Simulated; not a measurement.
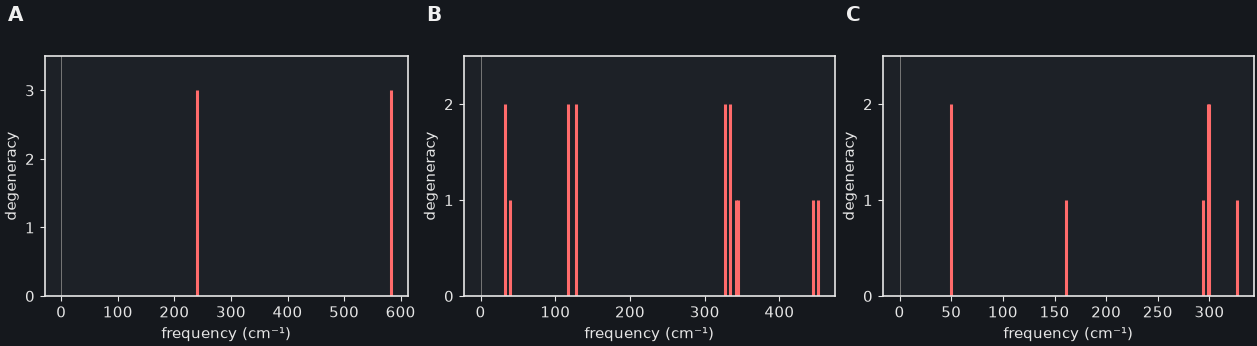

Each panel shows the zone-centre optical phonon frequencies (the three acoustic modes are left out) for one of these solids: GeS₂, P4_2/nmc (No. 137), 22.2 Å³/atom; HfO₂, Fm-3m (No. 225), 10.7 Å³/atom; InP, P6_3mc (No. 186), 25.4 Å³/atom.

How it was computed, with an electronic-structure code: harmonic phonon frequencies at the zone centre with atoms at rest in the given cell, without the long-range term of polar modes, the three translations left out, imaginary frequencies are negative; plane waves with PAW datasets, Γ-centred k mesh. Level: PBEsol, no spin polarisation.

### Which panel belongs to which solid?

A is HfO₂ (modes from 239.8 to 583.2 cm⁻¹); B is GeS₂ (modes from 32.3 to 451.4 cm⁻¹); C is InP (modes from 50.2 to 326.5 cm⁻¹).

For GeS₂, limits of the calculation: response not fully shown to be converged on the k mesh.

For InP, limits of the calculation: a crossing between the sampled k points may be missed; response not fully shown to be converged on the k mesh.

Time and hardware: 3 timed runs behind this (PBEsol phonon) took 12 s to 4.7 min of wall time each, on 1 to 2 threads of AMD EPYC 9R45 (Zen 5) or Intel Xeon Platinum 8488C (Sapphire Rapids). The hosts were shared with other jobs. The program was a development build.
